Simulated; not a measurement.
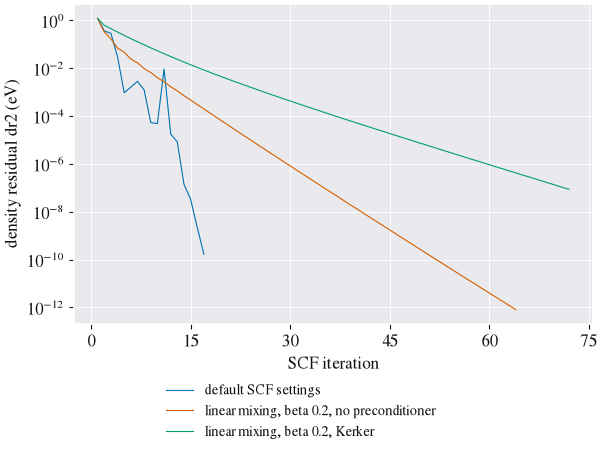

Several SCF runs on one cell, each with SCF settings of its own.
The run: YbS (Fm-3m, 2 atoms in the cell), by DFT, PBE+U, PAW, plane waves, scalar-relativistic; cutoff 420 eV, 6×6×6 k-mesh, Fermi–Dirac smearing of 0.05 eV, collinear spins, U = 3.3 eV on Yb f.

Q: Which runs converged, and in how many iterations?

A: “default SCF settings” converged in 17 iterations. “linear mixing, beta 0.2, no preconditioner” converged in 64 iterations. “linear mixing, beta 0.2, Kerker” converged in 72 iterations.

Q: Which setting needs the fewest iterations here?

A: “default SCF settings”, with 17 against 64 for the next.

The converged runs agree in energy within 1 meV per atom.

Cost: 3 timed runs behind this (inputs of 2 atoms) took 3.9 to 7.8 s of wall time each, on 2 threads of Intel Xeon Platinum 8259CL (Skylake/Cascade Lake). The hosts were shared, so the times are rough. The program was a development build.
